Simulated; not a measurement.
# Al$_{2}$O$_{3}$: a changed input and its effect

System: Al$_{2}$O$_{3}$ (R3m, 5 atoms in the cell).
Method of the first run: Kohn-Sham DFT of a periodic cell, PBE, SSSP efficiency PAW, no spin polarisation.

The structure derives from a Materials Project entry. Text and figures count atoms from 1; the logs count them from 0 in places.

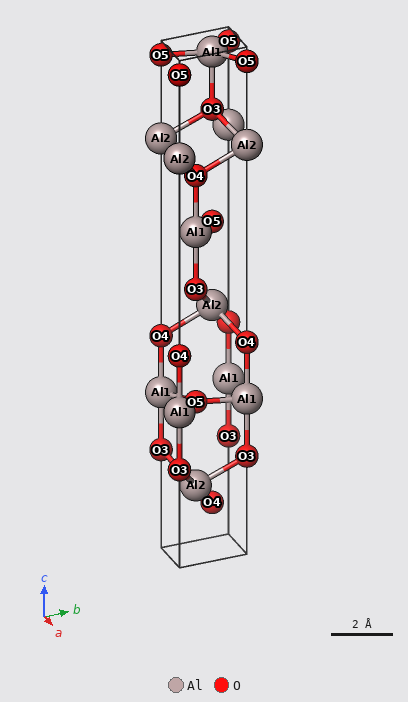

Figure 1. The structure (ball-and-stick view of the cell 3 times as large as that of the calculation, set on its symmetry axes, seen slightly off an axis; atoms are numbered from 1 in the order of the input). Near neighbours in the crystal (not all of them lie inside the picture): Al has 5 O at 1.73 to 1.96 Å; Al has 6 O at 1.96 to 1.98 Å; O has 4 Al at 1.92 to 1.98 Å; O has 3 Al at 1.73 Å.

### Input, the first run
```yaml
crystal:
  lattice:
    - [1.500843248, 0.8665122532, 5.76671378]
    - [-1.500843248, 0.8665122532, 5.76671378]
    - [0.0, -1.7330245065, 5.76671378]
  atoms:
    - { symbol: Al, position: [0.30673961, 0.30673961, 0.30673961] }
    - { symbol: Al, position: [0.80706128, 0.80706128, 0.80706128] }
    - { symbol: O, position: [0.19349481, 0.19349481, 0.19349481] }
    - { symbol: O, position: [0.41787587, 0.41787587, 0.41787587] }
    - { symbol: O, position: [0.97182741, 0.97182741, 0.97182741] }
hamiltonian:
  xc: pbe
  pseudopotentials: { kind: paw, accuracy: standard }
kpoints:
  mp_grid: { grid: [10, 10, 10] }
scf:
  occupations: { method: fermi_dirac, width: 0.05 }
output:
  forces: true
  stress: true
  eigenvalues: true
  write_density: true
  write_potential: true
  elf: true
  volumetric_format: npy
```

Command:
```bash
dft run input.yaml --threads 2 --pin off --max-ram 5632MiB --backend cpu --events-out ev --progress --plain --runs-dir out
```

Hardware: 2 threads of Arm Neoverse V2, 24 GiB of memory available, shared host.

### Output, shortened to warnings, some set-up lines, iterations and results (the first run)
```
Basis set: ecut = 680.284656 eV, 1801 PW (Γ), FFT grids on a1−a2, a2, −a2+a3, exchange–correlation on 90×162×90 points (8 copies of the dense FFT grid, shifted against one another)
Symmetry: 6 space group operations
k-points: 116 of 1000 (time reversal used)
Initial density: superposition of atomic densities (chi_scale 0.1, normalization cell, long waves kept (reshape's long-wave potential 0.01 eV rms))
[...]
SCF iter   1: F=—  HF=-2786.571447 eV  |F-HF|=—  |Δ(HF+E_count)|=         —  Δρ=1.36e-1  dr2=8.13e0  ethr=3.10e-3  ⟨swp⟩=6.1  Hψ=11661  notcnv=0
SCF iter   2: F=—  HF=-2784.117037 eV  |F-HF|=—  |Δ(HF+E_count)|=    2.45e0  Δρ=3.80e-2  dr2=3.34e-1  ethr=3.10e-3  ⟨swp⟩=2.8  Hψ=4945  notcnv=0  defer=116
SCF iter   3: F=—  HF=-2784.099747 eV  |F-HF|=—  |Δ(HF+E_count)|=   1.73e-2  Δρ=1.57e-2  dr2=5.21e-2  ethr=1.39e-3  ⟨swp⟩=2.0  Hψ=2321  notcnv=0  defer=116
SCF iter   4: F=—  HF=-2784.105764 eV  |F-HF|=—  |Δ(HF+E_count)|=   6.02e-3  Δρ=1.09e-3  dr2=2.58e-4  ethr=2.17e-4  ⟨swp⟩=3.0  Hψ=3715  notcnv=0  defer=116
SCF iter   5: F=—  HF=-2784.105804 eV  |F-HF|=—  |Δ(HF+E_count)|=   4.02e-5  Δρ=3.07e-4  dr2=1.63e-5  ethr=1.07e-6  ⟨swp⟩=2.0  Hψ=2981  notcnv=0  defer=116
SCF iter   6: F=—  HF=-2784.105811 eV  |F-HF|=—  |Δ(HF+E_count)|=   6.68e-6  Δρ=6.56e-5  dr2=1.13e-6  ethr=6.77e-8  ⟨swp⟩=2.0  Hψ=3015  notcnv=0  defer=116
SCF iter   7: F=-2784.105811 eV  HF=-2784.105811 eV  |F-HF|=1.43e-8  |Δ(HF+E_count)|=   4.19e-8  Δρ=1.33e-5  dr2=4.54e-8  ethr=4.17e-10  ⟨swp⟩=15.0  Hψ=16414  notcnv=0
SCF 1 converged in 7 iterations: F = -2784.105811 eV  dr2 = 4.54e-8
SCF converged after 7 iterations
Free energy (F): -2784.105811 eV
Harris-Foulkes:  -2784.105811 eV  (|F-HF|=1.43e-8)
Internal energy: -2784.105811 eV  (E = F + TS)
E sigma→0 (E₀):  -2784.105811 eV
Fermi energy:    9.997986 eV
--- Per-component energies (eV) ---
  E_band       = 19.492342
  E_kinetic    = 755.024409
  E_local      = -1266.446673  (includes V_loc(G=0)·N_el)
  E_nonlocal   = 231.319903
  E_hartree    = 380.241859
  E_xc         = -384.276809
  E_vxc        = -449.585338  (∫ρ·V_xc dr)
  E_paw        = -1331.017332  (= ΣΔE_a)
  E_vpaw       = -11.298688  (= ΣTr[D̂ρ^β])
  E_aug_tail   = 0.000068  (compensation charges beyond the density's cutoff)
  E_ewald      = -1168.951235
  E_smearing   = -0.000000  (= −TS)
  E_closure    = 0.000000  (closes the sum)
  Σ components = -2784.105811   (vs F -2784.105811, Δ=0.00e0)
--- Forces (eV/Å), atoms counted from 1 ---
  atom   1  Al     0.00000000    -0.00000000     0.00098283
  atom   2  Al    -0.00000000     0.00000000    -0.02444693
  atom   3  O      0.00000000    -0.00000000     0.08097008
  atom   4  O     -0.00000000     0.00000000    -0.04480020
  atom   5  O      0.00000000     0.00000000    -0.01269139
  max |Σ_I F_I| component: 1.44e-5 eV/Å
--- Stress (GPa, compression-positive) ---
        9.149686       0.000000       0.000000
        0.000000       9.149686       0.000000
        0.000000       0.000000       7.326635
  P = ⅓ Tr σ = 8.5420 GPa (85.420 kbar)
```

For the second run the input was changed thus:
```diff
-  pseudopotentials: { kind: paw, accuracy: standard }
+  pseudopotentials: { kind: paw }
```

What does this change do to the results?

The total energies belong to different models, so their difference says nothing on which is more stable or more accurate. The pressure goes from 8.54 to 7.67 GPa. The SCF takes 6 iterations against 7. The plane waves at Γ go from 1801 to 841. On the same kind of shared host the second run took about 0.44 times as long. The two runs start from different initial densities, which also moves the count.

### Output, shortened to warnings, some set-up lines, iterations and results (the second run)
```
Basis set: ecut = 420 eV, 841 PW (Γ), FFT grids on a1−a2, a2, −a2+a3, exchange–correlation on 48×90×48 points (8 copies of the dense FFT grid, shifted against one another)
Symmetry: 6 space group operations
k-points: 116 of 1000 (time reversal used)
Initial density: superposition of atomic densities (neutral atoms: chi_scale 0, normalization atom), corrected by the library's trained network
[...]
SCF iter   1: F=—  HF=-2784.313624 eV  |F-HF|=—  |Δ(HF+E_count)|=         —  Δρ=2.55e-3  dr2=4.12e-3  ethr=1.77e-3  ⟨swp⟩=5.8  Hψ=11352  notcnv=0
SCF iter   2: F=—  HF=-2784.313293 eV  |F-HF|=—  |Δ(HF+E_count)|=   3.31e-4  Δρ=9.55e-4  dr2=3.26e-4  ethr=1.72e-5  ⟨swp⟩=2.4  Hψ=4310  notcnv=0
SCF iter   3: F=—  HF=-2784.313472 eV  |F-HF|=—  |Δ(HF+E_count)|=   1.79e-4  Δρ=3.58e-4  dr2=2.86e-5  ethr=1.36e-6  ⟨swp⟩=2.8  Hψ=2896  notcnv=0
SCF iter   4: F=—  HF=-2784.313491 eV  |F-HF|=—  |Δ(HF+E_count)|=   1.90e-5  Δρ=6.67e-5  dr2=8.48e-7  ethr=1.19e-7  ⟨swp⟩=2.1  Hψ=2925  notcnv=0
SCF iter   5: F=-2784.313492 eV  HF=-2784.313492 eV  |F-HF|=2.97e-8  |Δ(HF+E_count)|=   7.29e-7  Δρ=1.32e-5  dr2=4.45e-8  ethr=3.53e-9  ⟨swp⟩=2.0  Hψ=2913  notcnv=0
SCF iter   6: F=-2784.313492 eV  HF=-2784.313492 eV  |F-HF|=1.50e-10  |Δ(HF+E_count)|=   4.17e-8  Δρ=3.89e-6  dr2=4.93e-9  ethr=1.85e-10  ⟨swp⟩=8.7  Hψ=13922  notcnv=0
SCF 1 converged in 6 iterations: F = -2784.313492 eV  dr2 = 4.93e-9
SCF converged after 6 iterations
Free energy (F): -2784.313492 eV
Harris-Foulkes:  -2784.313492 eV  (|F-HF|=1.50e-10)
Internal energy: -2784.313492 eV  (E = F + TS)
E sigma→0 (E₀):  -2784.313492 eV
Fermi energy:    10.012895 eV
--- Per-component energies (eV) ---
  E_band       = 20.141104
  E_kinetic    = 590.608024
  E_local      = -1034.181240  (includes V_loc(G=0)·N_el)
  E_nonlocal   = 162.774970
  E_hartree    = 382.797130
  E_xc         = -306.227517
  E_vxc        = -347.703022  (∫ρ·V_xc dr)
  E_paw        = -1411.141234  (= ΣΔE_a)
  E_vpaw       = -116.958764  (= ΣTr[D̂ρ^β])
  E_aug_tail   = 0.007610  (compensation charges beyond the density's cutoff)
  E_ewald      = -1168.951235
  E_smearing   = -0.000000  (= −TS)
  E_closure    = -0.000000  (closes the sum)
  Σ components = -2784.313492   (vs F -2784.313492, Δ=0.00e0)
--- Forces (eV/Å), atoms counted from 1 ---
  atom   1  Al     0.00000000    -0.00000000     0.00267363
  atom   2  Al    -0.00000000     0.00000000    -0.02162515
  atom   3  O      0.00000000    -0.00000000     0.07823035
  atom   4  O     -0.00000000     0.00000000    -0.05018537
  atom   5  O      0.00000000     0.00000000    -0.00910565
  max |Σ_I F_I| component: 1.22e-5 eV/Å
--- Stress (GPa, compression-positive) ---
        8.049602       0.000000       0.000000
        0.000000       8.049602       0.000000
        0.000000       0.000000       6.920087
  P = ⅓ Tr σ = 7.6731 GPa (76.731 kbar)
```

### The two runs side by side

```csv
quantity,the first run,the second run
outcome,converged,converged
free energy per atom (eV),−556.8212,−556.8627
gap on the mesh (eV),4.30,4.30
pressure (GPa),8.54,7.67
largest force (eV/Å),0.081,0.078
SCF iterations,7,6
irreducible k-points,116,116
plane waves at Γ,1801,841
wall time (shared host),10 s,4.6 s
```

For the first run: The cell is under a pressure of 8.5 GPa at this level, so it is not at its volume of zero pressure. For the second run: The cell is under a pressure of 7.7 GPa at this level, so it is not at its volume of zero pressure.
